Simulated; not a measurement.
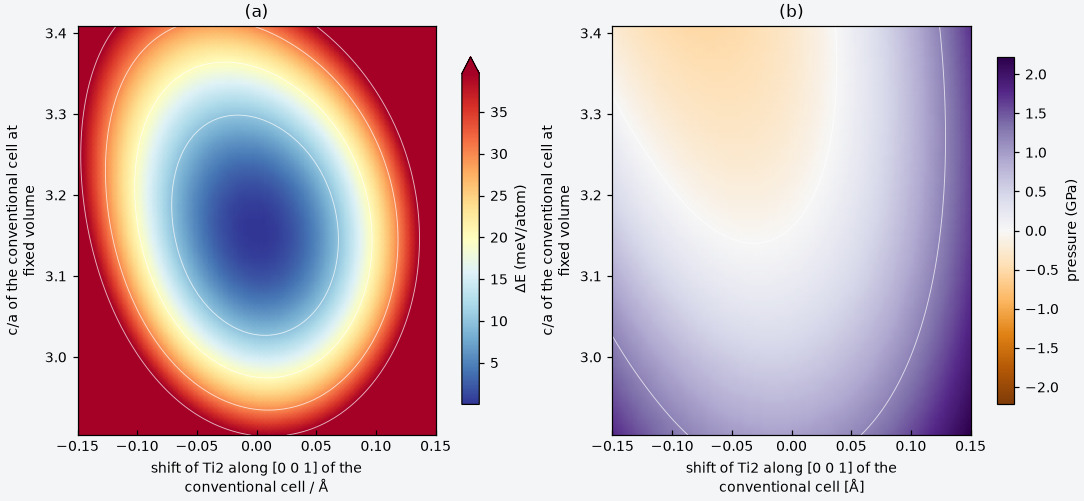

Ti₃Al (P-6m2, No. 187; 4 atoms in the cell). 
- The energy is mapped over a free internal coordinate and the cell.
- The first coordinate is: shift of Ti2 along [0 0 1] of the conventional cell, Cartesian (0 0 1), its symmetry partners moved as symmetry demands (measured in the relaxed cell); the second: c/a of the conventional cell at fixed volume.
- Nothing is relaxed (all other coordinates fixed).
- The grid has 7 × 7 points.
- Points are written as (first, second).
- Energies are in meV/atom, from the lowest grid point.
- Computed with DFT PBEsol, scalar-relativistic, plane waves, PAW. Settings: cutoff 520 eV, k-mesh 15×15×6 in the order of the run's cell vectors, gaussian smearing 0.15 eV, no spin polarisation.

Panel (a) is the energy and panel (b) the computed pressure on the same grid.

In the figure: a smooth colour map with a few white contour lines, one colour for all values above the top of the scale. Between grid points the surface is interpolated.

> How does the pressure vary over the map, and what is it at the lowest grid point?

It runs from −0.50 GPa at (−0.05 Å, 3.409) to 2.22 GPa at (0.15 Å, 2.904). At the lowest grid point, (0.00 Å, 3.156), it is 0.01 GPa.

```
second ↓, first →  −0.15  −0.10  −0.05   0.00  0.05  0.10  0.15
            3.409  −0.23  −0.49  −0.50  −0.29  0.14  0.80  1.69
            3.324  −0.01  −0.32  −0.40  −0.26  0.12  0.74  1.60
            3.240   0.28  −0.10  −0.25  −0.16  0.17  0.76  1.58
            3.156   0.61   0.17  −0.03   0.01  0.30  0.84  1.62
            3.072   0.99   0.51   0.26   0.26  0.51  1.00  1.75
            2.988   1.37   0.90   0.62   0.58  0.79  1.25  1.94
            2.904   1.76   1.29   1.03   0.97  1.15  1.57  2.22
```

PAW datasets: the set soft_1.

Cost: the run behind this (4 atoms in its input) took 17 min of wall time on 2 threads of Arm Neoverse N1. Command: `dft run input.yaml --threads 2 --pin off --max-ram 4096MiB --backend cpu --events-out ev --progress --plain --runs-dir out`. The host was shared, and the program was a development build.
